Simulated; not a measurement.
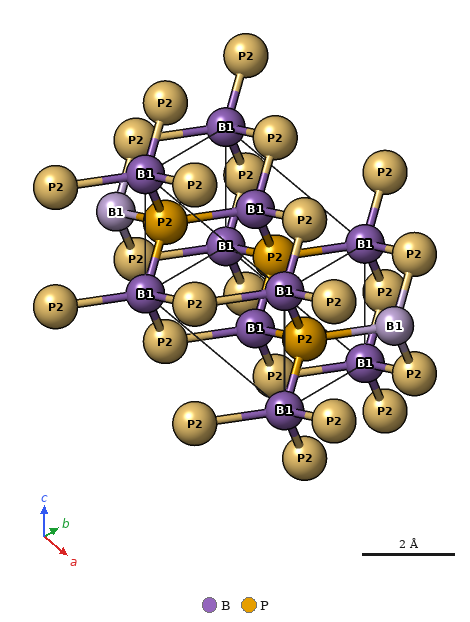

*The starting structure (ball-and-stick view of the cell 2 times as large as that of the calculation, set on its symmetry axes, seen slightly off an axis; neighbours outside the cell are drawn fainter; atoms are numbered from 1 in the order of the input).*

**Run report: BP, geometry relaxation**

System: BP (C2, 2 atoms in the cell).
Method: DFT PBEsol, scalar-relativistic, plane waves, PAW, no spin polarisation.

The structure derives from an entry of the Crystallography Open Database. Figures and captions count atoms from 1; the log counts them from 0 in places.

Input
```yaml
crystal:
  lattice:
    - [-0.2259977713, 2.0113801645, 2.2599777129]
    - [2.2599777129, -0.2259977713, 2.2599777129]
    - [2.0339799416, 1.7853823932, 0.0]
  atoms:
    - { symbol: B, position: [0.0, 0.0, 0.0] }
    - { symbol: P, position: [0.75, 0.75, 0.75] }
basis:
  ecutwfc: 520.0
kpoints:
  mp_grid: { grid: [10, 10, 10] }
hamiltonian:
  xc: pbesol
scf:
  occupations: { method: gaussian, width: 0.05 }
output:
  forces: true
  stress: true
  eigenvalues: true
relax:
  adjacent_minimum: "off"
  f_tol: 0.01
  max_steps: 30
```

Hardware: 1 thread of Arm Neoverse V2, 24 GiB of memory available, shared host.

Launch command:
```bash
dft run input.yaml --threads 1 --pin off --max-ram 2048MiB --backend cpu --events-out ev --progress --plain --runs-dir out
```

What the program printed
```
Warning: output.stress: scf.convergence.dr2_threshold = 1e-7 eV (the SCF's general default) is looser than the 2e-10 eV advised for a printed stress (1e-10 eV for each atom of the cell: 2). What an SCF threshold leaves in a stress goes as its square root, and in the free energy as the threshold itself, and one threshold admits the most on a small cell: of the crystals measured, under no hybrid functional and no lock of the moments, on runs that ended without the residual-converged pass, on stresses that held no estimate of that error, the worst erred by over 100 MPa in a component at 1e-7 eV an atom and by under 5 at 1e-10. Every solve of this run answers to scf.convergence.dr2_threshold, and the tensor of one is reported: a single SCF on the reported geometry and on this run's grids (its basis.xc_grid and basis.ecutrho_ratio typed), with scf.convergence.dr2_threshold at 2e-10 eV or tighter, prints it and tightens no other solve. Else set scf.convergence.dr2_threshold to 2e-10 eV or tighter. The threshold is an SCF's pass mark: one that does not reach it within its budget of iterations ends unconverged, or closes short of it on a stop that the run arms, and scf.convergence.dr2_threshold's page says what that costs each kind of run
Engine: dft, aarch64-unknown-linux-gnu
Pseudopotentials: kind: paw
Pseudopotential: B, paw, valence charge 3, recommended cutoff 420 eV (normal), B.paw
Pseudopotential: P, paw, valence charge 5, recommended cutoff 420 eV (normal), P.paw
Functional definition: PBEsol
  exchange = pbesol_x
  correlation = pbesol_c
Crystal: 2 atoms, lattice volume = 20.315 Å³
Basis set: ecut = 520 eV, 541 PW (Γ), exchange–correlation on 48×48×48 points (8 copies of the dense FFT grid, shifted against one another)
Bands: 8, of which v1, the nominal top of the filled ones, is band 4 counted from 1 (3 counted from 0)
Symmetry: 2 space group operations
Space group: C2 (ITA 5), of the structure as read, at distance tolerance 2.7e-5 Å
k-points: 282 of 1000 (time reversal used)
Non-local potential: B, projectors of the file, l = 0: 2, l = 1: 2, l = 2: 1
Non-local potential: P, projectors of the file, l = 0: 2, l = 1: 2, l = 2: 2
PAW form: soft (Blöchl's): semilocal exchange-correlation on the pseudo side does not see the compensation charge
PAW frozen core: B, regenerated for the run's functional, and the local potential with it (the file was generated under x = pbe(κ = 0.804, μ = 0.2195149727645171), c = pbe(β = 0.06672455060314922))
PAW frozen core: P, regenerated for the run's functional, and the local potential with it (the file was generated under x = pbe(κ = 0.804, μ = 0.2195149727645171), c = pbe(β = 0.06672455060314922))
PAW one-centre angular grid: B, 110 points (default); XC on 64 Gauss nodes
PAW one-centre angular grid: P, 110 points (default); XC on 64 Gauss nodes
Initial density: superposition of atomic densities (neutral atoms: chi_scale 0, normalization atom), corrected by the library's trained network
Initial wavefunctions: pseudopotential atomic-orbital guess
Functional: x = pbesol(κ = 0.804, μ = 0.12345679012345678), c = pbesol(β = 0.046)
SCF iter   1: F=—  HF=-892.378568 eV  |F-HF|=—  |Δ(HF+E_count)|=         —  Δρ=5.72e-3  dr2=5.46e-3  ethr=1.77e-3  ⟨swp⟩=6.2  Hψ=20771  notcnv=0
preconditioner: auto → none  [metal: Δε(μ)=0.012 eV  Ē_g=13.605 eV  σ=0.050 eV  W_gap=0.13  n_scr=0 (ndim 8)  ℏωp=23.3 eV  f_vac=0.000  D(μ)=0.22/eV (n_scr^D=0)]
SCF iter   2: F=—  HF=-892.377570 eV  |F-HF|=—  |Δ(HF+E_count)|=   9.97e-4  Δρ=2.27e-3  dr2=7.48e-4  ethr=6.82e-5  ⟨swp⟩=1.4  Hψ=4706  notcnv=0
SCF iter   3: F=—  HF=-892.377594 eV  |F-HF|=—  |Δ(HF+E_count)|=   2.32e-5  Δρ=7.04e-4  dr2=1.13e-4  ethr=9.35e-6  ⟨swp⟩=2.7  Hψ=3409  notcnv=0
SCF iter   4: F=—  HF=-892.377567 eV  |F-HF|=—  |Δ(HF+E_count)|=   2.66e-5  Δρ=1.96e-4  dr2=3.68e-6  ethr=1.41e-6  ⟨swp⟩=2.2  Hψ=3383  notcnv=0
iter 5 did not close the SCF: its close was put off for the readings that it lacked (scf_convergence_deferred on its scf_iter line)
SCF iter   5: F=-892.377570 eV  HF=-892.377570 eV  |F-HF|=1.52e-7  |Δ(HF+E_count)|=   2.88e-6  Δρ=3.82e-5  dr2=2.81e-7  ethr=4.60e-8  ⟨swp⟩=2.1  Hψ=3374  notcnv=0
SCF iter   6: F=-892.377570 eV  HF=-892.377570 eV  |F-HF|=1.07e-9  |Δ(HF+E_count)|=   4.47e-8  Δρ=4.17e-6  dr2=2.86e-9  ethr=3.51e-9  ⟨swp⟩=2.8  Hψ=10654  notcnv=0
SCF 1 converged in 6 iterations: F = -892.377570 eV  dr2 = 2.86e-9
  greatest PAW one-centre occupation: 0.784 electrons in one spin orbital (limit 2), on the P atom at site 1 (counted from 0), in its partial waves of l = 0
relax step   1: F+E_penalty+E_count = -892.37756998 eV  Δ(F+E_penalty+E_count) = +0.000e0 eV  max|allowed force component| = 3.211e0 eV/Å  Δτ_max = 0.0000 Å  (6 SCF iters, dr2 threshold 2.50e-6 eV, accepted)
Initial density: handed on by an earlier stage of this run
Initial wavefunctions: those handed on with the density
iter 1 solved again at ethr=1.39e-4 eV; its pass at ethr=3.10e-3 eV (dr2=1.12e-2 eV) is discarded
SCF iter   1: F=—  HF=-892.512575 eV  |F-HF|=—  |Δ(HF+E_count)|=         —  Δρ=7.92e-3  dr2=1.11e-2  ethr=1.39e-4  ⟨swp⟩=1.0  Hψ=14961  notcnv=0  defer=3
preconditioner: auto → none  [metal: Δε(μ)=0.020 eV  Ē_g=13.557 eV  σ=0.050 eV  W_gap=0.22  n_scr=0 (ndim 8)  ℏωp=23.3 eV  f_vac=0.000  D(μ)=0.37/eV (n_scr^D=0)]
SCF iter   2: F=—  HF=-892.508577 eV  |F-HF|=—  |Δ(HF+E_count)|=   4.00e-3  Δρ=2.29e-3  dr2=5.55e-4  ethr=1.39e-4  ⟨swp⟩=2.9  Hψ=4231  notcnv=0  defer=3
SCF iter   3: F=—  HF=-892.508458 eV  |F-HF|=—  |Δ(HF+E_count)|=   1.19e-4  Δρ=6.83e-4  dr2=4.17e-5  ethr=6.94e-6  ⟨swp⟩=2.0  Hψ=3150  notcnv=0  defer=3
SCF iter   4: F=—  HF=-892.508455 eV  |F-HF|=—  |Δ(HF+E_count)|=   2.83e-6  Δρ=1.80e-4  dr2=3.34e-6  ethr=5.21e-7  ⟨swp⟩=7.6  Hψ=13540  notcnv=0
SCF iter   5: F=-892.508454 eV  HF=-892.508454 eV  |F-HF|=1.86e-9  |Δ(HF+E_count)|=   3.03e-7  Δρ=1.59e-5  dr2=2.21e-8  ethr=4.18e-8  ⟨swp⟩=5.0  Hψ=11265  notcnv=0
SCF 2 converged in 5 iterations: F = -892.508454 eV  dr2 = 2.21e-8
  greatest PAW one-centre occupation: 0.782 electrons in one spin orbital (limit 2), on the P atom at site 1 (counted from 0), in its partial waves of l = 0
relax step   2: F+E_penalty+E_count = -892.50845440 eV  Δ(F+E_penalty+E_count) = -1.309e-1 eV  max|allowed force component| = 2.047e0 eV/Å  Δτ_max = 0.0250 Å  (5 SCF iters, dr2 threshold 1.00e-4 eV, accepted)
iter 1 solved again at ethr=5.36e-4 eV; its pass at ethr=3.10e-3 eV (dr2=4.29e-2 eV) is discarded
SCF iter   1: F=—  HF=-892.631750 eV  |F-HF|=—  |Δ(HF+E_count)|=         —  Δρ=1.50e-2  dr2=4.24e-2  ethr=5.36e-4  ⟨swp⟩=1.0  Hψ=17161  notcnv=0  defer=6
preconditioner: auto → none  [insulator: Δε(μ)=0.102 eV  Ē_g=13.479 eV  σ=0.050 eV  W_gap=0.73  n_scr=0 (ndim 8)  ℏωp=23.3 eV  f_vac=0.000  D(μ)=0.18/eV (n_scr^D=0)  ε∞_Penn≈4.0]
SCF iter   2: F=—  HF=-892.615331 eV  |F-HF|=—  |Δ(HF+E_count)|=   1.64e-2  Δρ=4.64e-3  dr2=2.71e-3  ethr=5.30e-4  ⟨swp⟩=3.0  Hψ=4323  notcnv=0  defer=6
SCF iter   3: F=—  HF=-892.614572 eV  |F-HF|=—  |Δ(HF+E_count)|=   7.59e-4  Δρ=1.07e-3  dr2=1.10e-4  ethr=3.39e-5  ⟨swp⟩=2.3  Hψ=3305  notcnv=0  defer=6
SCF iter   4: F=—  HF=-892.614564 eV  |F-HF|=—  |Δ(HF+E_count)|=   8.38e-6  Δρ=3.56e-4  dr2=1.12e-5  ethr=1.25e-6  ⟨swp⟩=5.3  Hψ=14667  notcnv=0
SCF iter   5: F=-892.614564 eV  HF=-892.614564 eV  |F-HF|=6.45e-9  |Δ(HF+E_count)|=   1.01e-7  Δρ=2.52e-5  dr2=6.68e-8  ethr=1.40e-7  ⟨swp⟩=5.3  Hψ=11371  notcnv=0
SCF 3 converged in 5 iterations: F = -892.614564 eV  dr2 = 6.68e-8
  greatest PAW one-centre occupation: 0.781 electrons in one spin orbital (limit 2), on the P atom at site 1 (counted from 0), in its partial waves of l = 0
relax step   3: F+E_penalty+E_count = -892.61456384 eV  Δ(F+E_penalty+E_count) = -1.061e-1 eV  max|allowed force component| = 2.795e-1 eV/Å  Δτ_max = 0.0463 Å  (5 SCF iters, dr2 threshold 1.00e-4 eV, accepted)
SCF iter   1: F=—  HF=-892.616485 eV  |F-HF|=—  |Δ(HF+E_count)|=         —  Δρ=1.97e-3  dr2=6.37e-4  ethr=1.49e-4  ⟨swp⟩=3.5  Hψ=10111  notcnv=0  defer=13
preconditioner: auto → none  [insulator: Δε(μ)=0.094 eV  Ē_g=13.485 eV  σ=0.050 eV  W_gap=0.63  n_scr=0 (ndim 8)  ℏωp=23.3 eV  f_vac=0.000  D(μ)=0.16/eV (n_scr^D=0)  ε∞_Penn≈4.0]
SCF iter   2: F=—  HF=-892.616262 eV  |F-HF|=—  |Δ(HF+E_count)|=   2.23e-4  Δρ=6.81e-4  dr2=5.30e-5  ethr=7.96e-6  ⟨swp⟩=1.0  Hψ=4512  notcnv=0  defer=13
SCF iter   3: F=—  HF=-892.616250 eV  |F-HF|=—  |Δ(HF+E_count)|=   1.20e-5  Δρ=1.55e-4  dr2=2.84e-6  ethr=6.10e-8  ⟨swp⟩=7.8  Hψ=13577  notcnv=0
SCF iter   4: F=-892.616250 eV  HF=-892.616250 eV  |F-HF|=2.68e-8  |Δ(HF+E_count)|=   3.83e-7  Δρ=4.82e-5  dr2=2.15e-7  ethr=3.55e-8  ⟨swp⟩=5.0  Hψ=11261  notcnv=0
SCF 4 converged in 4 iterations: F = -892.616250 eV  dr2 = 2.15e-7
  greatest PAW one-centre occupation: 0.780 electrons in one spin orbital (limit 2), on the P atom at site 1 (counted from 0), in its partial waves of l = 0
relax step   4: F+E_penalty+E_count = -892.61624954 eV  Δ(F+E_penalty+E_count) = -1.686e-3 eV  max|allowed force component| = 6.951e-2 eV/Å  Δτ_max = 0.0077 Å  (4 SCF iters, dr2 threshold 4.88e-6 eV, accepted)
SCF iter   1: F=—  HF=-892.616362 eV  |F-HF|=—  |Δ(HF+E_count)|=         —  Δρ=3.51e-4  dr2=2.18e-5  ethr=3.20e-6  ⟨swp⟩=2.0  Hψ=8998  notcnv=0  defer=13
preconditioner: auto → none  [insulator: Δε(μ)=0.097 eV  Ē_g=13.491 eV  σ=0.050 eV  W_gap=0.63  n_scr=0 (ndim 8)  ℏωp=23.3 eV  f_vac=0.000  D(μ)=0.15/eV (n_scr^D=0)  ε∞_Penn≈4.0]
SCF iter   2: F=—  HF=-892.616353 eV  |F-HF|=—  |Δ(HF+E_count)|=   8.73e-6  Δρ=1.13e-4  dr2=1.67e-6  ethr=2.72e-7  ⟨swp⟩=1.0  Hψ=4512  notcnv=0  defer=13
SCF iter   3: F=-892.616353 eV  HF=-892.616353 eV  |F-HF|=3.65e-8  |Δ(HF+E_count)|=   4.83e-7  Δρ=2.54e-5  dr2=8.44e-8  ethr=3.77e-9  ⟨swp⟩=7.0  Hψ=12312  notcnv=0
SCF 5 converged in 3 iterations: F = -892.616353 eV  dr2 = 8.44e-8
relax step   5: F+E_penalty+E_count = -892.61635287 eV  Δ(F+E_penalty+E_count) = -1.033e-4 eV  max|allowed force component| = 2.810e-3 eV/Å  Δτ_max = 0.0016 Å  (3 SCF iters, dr2 threshold 3.02e-7 eV, accepted)
iter 1 solved again at ethr=1.05e-9 eV; its pass at ethr=3.10e-3 eV (dr2=8.44e-8 eV) is discarded
SCF iter   1: F=—  HF=-892.616354 eV  |F-HF|=—  |Δ(HF+E_count)|=         —  Δρ=2.54e-5  dr2=8.44e-8  ethr=1.05e-9  ⟨swp⟩=1.0  Hψ=11280  notcnv=0
preconditioner: auto → none  [insulator: Δε(μ)=0.097 eV  Ē_g=13.490 eV  σ=0.050 eV  W_gap=0.63  n_scr=0 (ndim 8)  ℏωp=23.3 eV  f_vac=0.000  D(μ)=0.15/eV (n_scr^D=0)  ε∞_Penn≈4.0]
SCF iter   2: F=-892.616353 eV  HF=-892.616353 eV  |F-HF|=4.44e-10  |Δ(HF+E_count)|=   6.18e-7  Δρ=1.06e-5  dr2=9.35e-9  ethr=1.05e-9  ⟨swp⟩=4.0  Hψ=6745  notcnv=0
SCF 6 converged in 2 iterations: F = -892.616353 eV  dr2 = 9.35e-9
relax step   6: F+E_penalty+E_count = -892.61635289 eV  Δ(F+E_penalty+E_count) = -2.008e-8 eV  max|allowed force component| = 2.871e-3 eV/Å  Δτ_max = 0.0000 Å  (2 SCF iters, accepted)
```

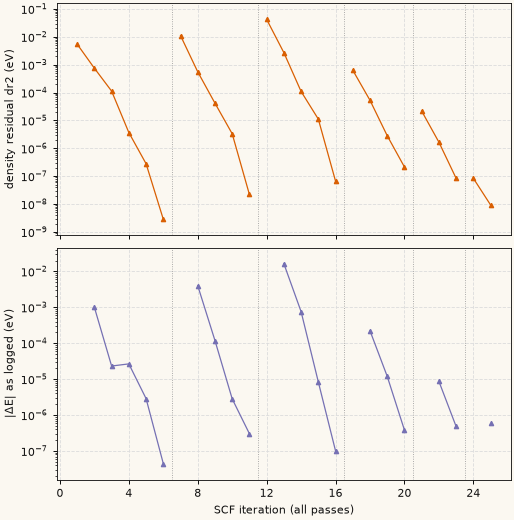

*Convergence of the self-consistent field: density residual dr2 and size of the energy change against the SCF iteration. The dotted lines part the SCF passes of the relaxation: geometry steps, rejected trials and re-solves on a re-selected basis.*

The 6 passes take 2 to 6 iterations each, 25 in all.

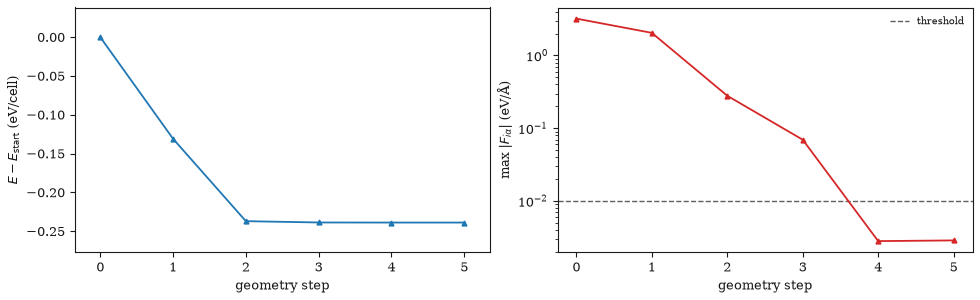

*Progress of the relaxation, step by step (the first geometry is step 0 here and step 1 in the log).*

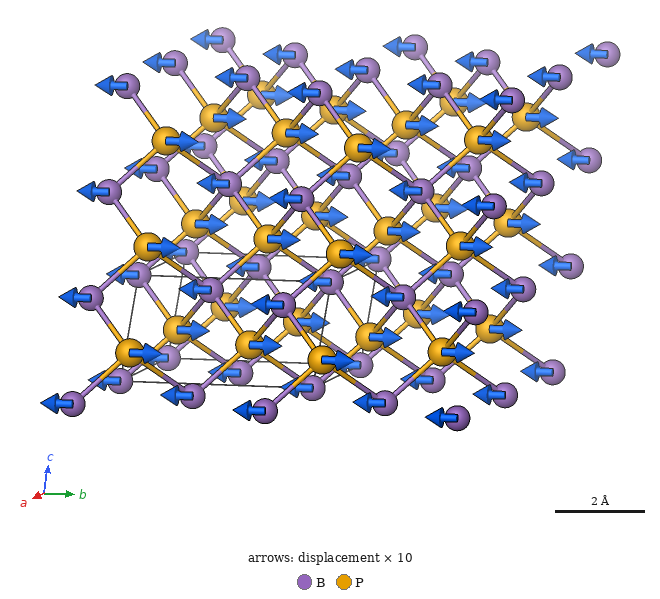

*The starting structure with the displacements as blue arrows, magnified 10 times (ball-and-stick view of the cell 2 times as large as that of the calculation, set on its symmetry axes, repeated 2 × 2 × 3, seen slightly off an axis).*

The largest moves, 0.077 Å, are those of B1 and P2. By element the largest moves are P 0.077 Å, B 0.077 Å. The cell stays as it was. Among the contacts that change: B1–P2 1.763 → 1.866 Å. Among the angles that change: P2–B1–P2 111.9° → 119.5°, B1–P2–B1 111.9° → 119.5°, P2–B1–P2 100.3° → 93.0°. The space group stays C2 (No. 5). After 5 geometry steps the energy has fallen by 0.239 eV per cell of the calculation. Largest force component: 3.2 eV/Å at the start, 0.0029 eV/Å at the end. (Atoms are counted from 1 in the order of the input.)

```
SCF converged after 2 iterations
Free energy (F): -892.616353 eV
Harris-Foulkes:  -892.616353 eV  (|F-HF|=4.44e-10)
Internal energy: -892.616163 eV  (E = F + TS)
E sigma→0 (E₀):  -892.616258 eV
Entropy (-TS):   -0.000190 eV (-0.095 meV/atom)
Fermi energy:    11.893805 eV
--- Per-component energies (eV) ---
  E_band       = 34.347268
  E_kinetic    = 127.648462
  E_local      = -54.200806  (includes V_loc(G=0)·N_el)
  E_nonlocal   = 46.195060
  E_hartree    = 14.150608
  E_xc         = -96.234564
  E_vxc        = -102.986902  (∫ρ·V_xc dr)
  E_paw        = -629.914111  (= ΣΔE_a)
  E_vpaw       = -10.609861  (= ΣTr[D̂ρ^β])
  E_aug_tail   = -0.000001  (compensation charges beyond the density's cutoff)
  E_ewald      = -300.321617
  E_core_change = 0.060807  (= ΣΔE_core)
  E_smearing   = -0.000190  (= −TS)
  E_closure    = 0.000000  (closes the sum)
  Σ components = -892.616353   (vs F -892.616353, Δ=0.00e0)
--- Forces (eV/Å), atoms counted from 1 ---
  atom   1  B      0.00000000    -0.00000000     0.00287202
  atom   2  P     -0.00000000     0.00000000    -0.00287023
  max |Σ_I F_I| component: 1.79e-6 eV/Å
--- Stress (GPa, compression-positive) ---
       18.367884      37.676323       0.000000
       37.676322      43.110564      -0.000000
        0.000000      -0.000000      12.401669
  P = ⅓ Tr σ = 24.6267 GPa (246.267 kbar)
--- Band table (eV; the first three rows and the last of 282) ---
  k-point 0: bands = ["-5.6037", "9.7842", "10.3607", "13.2987", "13.7055", "13.9080", "17.0195", "21.4050"]
  k-point 1: bands = ["-5.3609", "9.4685", "10.0308", "12.1133", "13.8414", "14.6890", "16.5568", "20.8856"]
  k-point 2: bands = ["-4.6366", "8.6655", "8.8507", "10.3208", "14.4970", "15.2893", "16.1263", "20.4891"]
  k-point 281: bands = ["-0.6233", "1.4814", "5.1731", "9.9869", "10.4785", "16.0925", "23.0612", "25.7311"]
--- Relaxed structure (6 steps of the walk, 6 accepted, 0 SCFs on fresh bases) ---
  F+E_penalty+E_count = -892.61635289 eV   max|allowed force component| = 2.871e-3 eV/Å
  atoms:
    - { symbol: B, position: [0.017145811255671148, 0.017145811255671155, -0.017145811255671155] }
    - { symbol: P, position: [0.7328541887443287, 0.732854188744329, 0.7671458112556709] }
```

Trajectory as extended XYZ (Å, eV, eV/Å), 6 frames, from step=1 to step=6
```
2
Lattice="-0.2260 2.0114 2.2600 2.2600 -0.2260 2.2600 2.0340 1.7854 0.0000" Properties=species:S:1:pos:R:3:forces:R:3 step=1 energy=-892.37757
B     0.0000    0.0000    0.0000    0.0000   0.0000   3.2114
P     3.0510    2.6781    3.3900    0.0000   0.0000  -3.2113
2
Lattice="-0.2260 2.0114 2.2600 2.2600 -0.2260 2.2600 2.0340 1.7854 0.0000" Properties=species:S:1:pos:R:3:forces:R:3 step=2 energy=-892.50845
B     0.0000    0.0000    0.0250    0.0000   0.0000   2.0465
P     3.0510    2.6781    3.3649    0.0000   0.0000  -2.0467
2
Lattice="-0.2260 2.0114 2.2600 2.2600 -0.2260 2.2600 2.0340 1.7854 0.0000" Properties=species:S:1:pos:R:3:forces:R:3 step=3 energy=-892.61456
B     0.0000    0.0000    0.0713    0.0000   0.0000   0.2795
P     3.0510    2.6781    3.3187    0.0000   0.0000  -0.2795
2
Lattice="-0.2260 2.0114 2.2600 2.2600 -0.2260 2.2600 2.0340 1.7854 0.0000" Properties=species:S:1:pos:R:3:forces:R:3 step=4 energy=-892.61625
B     0.0000    0.0000    0.0790    0.0000   0.0000  -0.0695
P     3.0510    2.6781    3.3109    0.0000   0.0000   0.0695
2
Lattice="-0.2260 2.0114 2.2600 2.2600 -0.2260 2.2600 2.0340 1.7854 0.0000" Properties=species:S:1:pos:R:3:forces:R:3 step=5 energy=-892.61635
B     0.0000    0.0000    0.0775    0.0000   0.0000   0.0029
P     3.0510    2.6781    3.3125    0.0000   0.0000  -0.0027
2
Lattice="-0.2260 2.0114 2.2600 2.2600 -0.2260 2.2600 2.0340 1.7854 0.0000" Properties=species:S:1:pos:R:3:forces:R:3 step=6 energy=-892.61635
B     0.0000    0.0000    0.0775    0.0000   0.0000   0.0029
P     3.0510    2.6781    3.3125    0.0000   0.0000  -0.0029
```

Results in brief

| quantity | value |
| --- | --- |
| outcome | converged |
| space group (tolerance 0.01 Å) | C2 (5) |
| electrons treated | 8 |
| free energy | −892.6164 eV |
| Fermi energy | 11.894 eV |
| gap on the k-point mesh | none (metallic) |
| pressure | 24.63 GPa |
| final volume | 20.32 Å³ |
| largest force (length of the vector) at the end | 0.003 eV/Å |
| final cell | a = 3.034 Å, b = 3.204 Å, c = 2.706 Å, α = 61.08°, β = 67.58°, γ = 64.78° |
| wall time | 36 s |
| peak memory | 0.39 GiB |

Notes

Warnings of the run: the SCF threshold is looser than advised for the printed stress.
